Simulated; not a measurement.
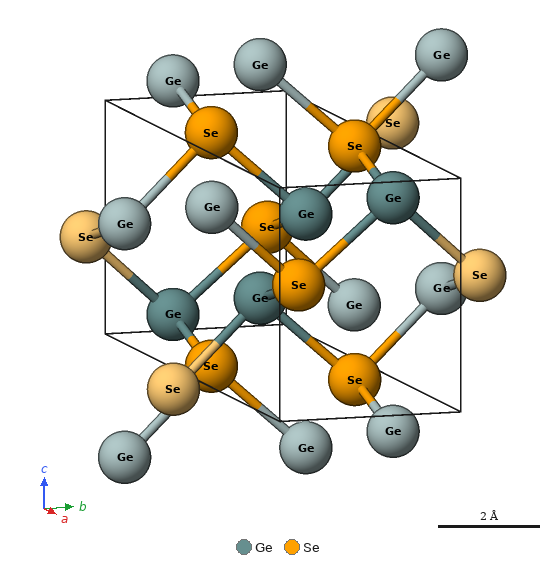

View slightly off an axis, drawn as a ball-and-stick model. Lines trace the edges of the conventional unit cell. Periodic images bonded to atoms of the box are shown as well, in fainter colours.

GeSe, space group Pnma (No. 62), a = 11.239 Å, b = 3.794 Å, c = 4.714 Å, α = 90.00°, β = 90.00°, γ = 90.00°. The model was built from a structure listed in the Materials Project. The cell was then strained or its atoms displaced on purpose. The program was used for an electronic-structure calculation on it.

This one geometry was computed with an electronic-structure code (DFT, plane waves, PAW) at three levels of theory: HSE06, PBE and r2SCAN. It was relaxed with r2SCAN and then strained.

Which level gives the highest pressure at this volume, and what does that say about its equilibrium volume?

Highest: PBE (1.2 GPa), which points to the largest equilibrium volume. Lowest, with the smallest volume: HSE06 (-0.5 GPa) and r2SCAN (-0.2 GPa). Levels within 0.5 GPa of each other can't be told apart.

How does the band gap change with the level of theory?

PBE: a gap of 0.88 eV, indirect; r2SCAN: a gap of 1.17 eV, direct; HSE06: a gap of 1.44 eV, indirect.

Collect the results in a table.

| level | cutoff (eV) | k-mesh of the run's cell | gap (eV) | pressure (GPa) |
| --- | --- | --- | --- | --- |
| HSE06 | 420 | 2×4×4 | 1.44 | -0.5 |
| PBE | 420 | 2×6×6 | 0.88 | 1.2 |
| r2SCAN | 500 | 2×6×6 | 1.17 | -0.2 |

Gaps are taken on the k-mesh, the band path or extra points of each run.

Wall time of the runs with 8 atoms in the input: PBE single point, 10 s on 2 threads; r2SCAN single point, 21 s on 2 threads; HSE06 single point, 65 s on one NVIDIA H100 GPU, with 2 threads. They ran on 2 threads of AMD EPYC 7R13 (Zen 3), plus one NVIDIA H100 GPU for one of the runs. This isn't a like-for-like benchmark. The hosts were shared, so the times are rough. The program was a development build.
